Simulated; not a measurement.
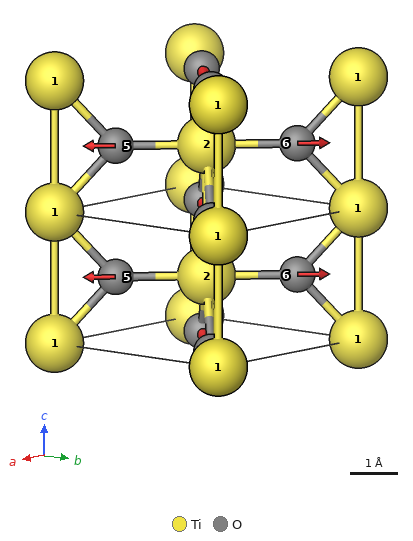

This is a relaxation of crystalline TiO2 (a generated structure, set up in P4_2/mnm). The starting structure is drawn; red arrows show the displacements (the part carried along by the change of the cell is left out), 20 times their true length.

The picture is a ball-and-stick view of the cell of the calculation, repeated 1 × 1 × 2 with one cell outlined, seen from a free direction.

Case: V → Ti on all its sites, cell and atoms relaxed.

Computed with DFT PBEsol, scalar-relativistic, plane waves, PAW. Settings: plane-wave cutoff 420 eV; k-point mesh 6 × 6 × 10; occupations gaussian; smearing width 0.02 eV; no spin polarisation; cell and atoms relaxed; force threshold 0.01 eV/Å; at most 60 steps.

Atoms of which element are displaced furthest, and by how much?

Answer. Oxygen: up to 0.036 Å, against 0.000 Å for titanium.

Describe the change and its energy.

Answer. Over 5 accepted moves (7 points after the start) the energy falls by 20.7 meV per atom. The largest force component goes from 0.41 to 0.00012 eV/Å. The pressure goes from 6.35 to 0.02 GPa. The SCF was repeated twice at an unchanged geometry on a basis and grid sized afresh for the cell, which shifted the energy by 1.8 meV per atom at most. The largest moves relative to the cell, 0.036 Å, are those of O atoms. Ti stays in place. The drawn cell changes as follows: a = b 4.607 → 4.591 Å (−0.3 %), c 2.845 → 2.939 Å (+3.3 %); the volume changes by +2.6 %. Some distances before and after: Ti–Ti 2.845 → 2.939 Å, O–Ti 1.947 → 1.977 Å, O–Ti 1.934 → 1.942 Å. Bond angles that change, for instance: Ti–O–Ti 94.7° → 98.3°. The space group stays P4_2/mnm (No. 136).

The PBEsol cell relaxation behind this (6 atoms in its input) took 42 s on one thread of Arm Neoverse V2, with a peak memory of 0.38 GiB. The command was `dft run input.yaml --threads 1 --pin off --max-ram 2560MiB --backend cpu --events-out ev --progress --plain --runs-dir out`. The host was shared, so the time is rough. The program was a development build.
